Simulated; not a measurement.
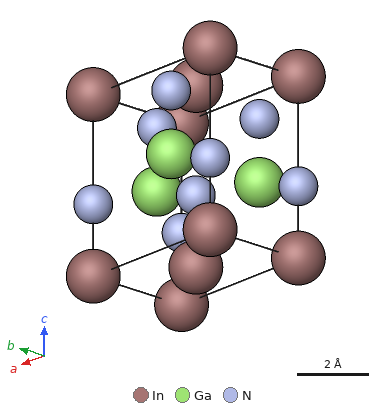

View from a general direction, drawn as a spheres-only model. The wireframe shows the conventional unit cell.

Chemical formula InGaN₂. The space group is Cm (No. 8); the lattice is base-centred monoclinic. Atoms per cell: 8 (2 In, 2 Ga, 4 N).

The structure comes from a structure listed in the Materials Project. The cell was then strained or its atoms displaced on purpose. A calculation with the program used it as input.

At this level of theory the run's own cell isn't at rest (compressed, at 43 GPa and force components up to 4.7 eV/Å), so its distances can differ from those at equilibrium, the more so the softer the solid.

Timing: the r2SCAN single point behind this (4 atoms in its input) took 49 s (wall time) on one thread of AMD EPYC 7R43 (Zen 3), with a peak memory of 0.75 GiB. The host was shared, and the program was a development build.
